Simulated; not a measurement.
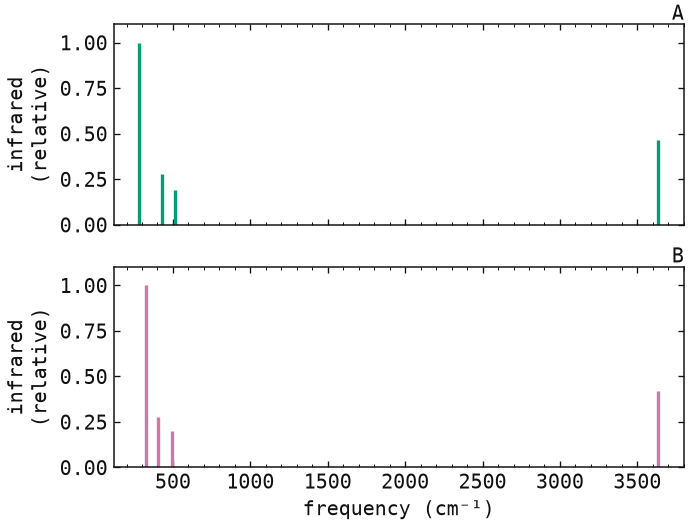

The figure compares two calculations of the infrared spectrum of the zone-centre phonons. The first is for MgH₂O₂, space group P-3m1 (No. 164).

Cell as given: a = 3.069 Å, b = 3.069 Å, c = 4.357 Å, α = 90.00°, β = 90.00°, γ = 120.00°; 5 atoms.

Calculation: infrared-active and silent optical phonons at the zone centre of an insulator with atoms at rest in the given cell, intensity summed over the level, zero macroscopic field, imaginary frequencies are negative; PAW. Level: LDA, no spin polarisation.

```csv
setting,value
wave cutoff,420 eV
k mesh,9×9×6
occupations,fixed
pressure,3 GPa
```

In the second, the cell is compressed by 4.8 % in volume, to 6.77 Å³/atom, with shape and atoms relaxed (pressure 8 GPa against 3).

**Which of A and B is the second calculation, and what did the change do?**

A. The strongest infrared line falls from 326.5 to 283.5 cm⁻¹ (−13 %) and the highest clear line hardly changes (3633.0 and 3632.3 cm⁻¹). The shift of the strongest infrared line amounts to a Grüneisen parameter of −2.85.

For both, limits of the calculation: odd k mesh can miss points on the zone edge.

Of two timed runs behind this (LDA phonon), the shorter took 2 min of wall time and the longer 2.1 min, on one thread of Arm Neoverse N1. Launch command: `dft run input.yaml --threads 1 --pin off --max-ram 1228MiB --backend cpu --events-out ev --progress --plain --runs-dir out`. The hosts were shared with other jobs. The program was a development build.
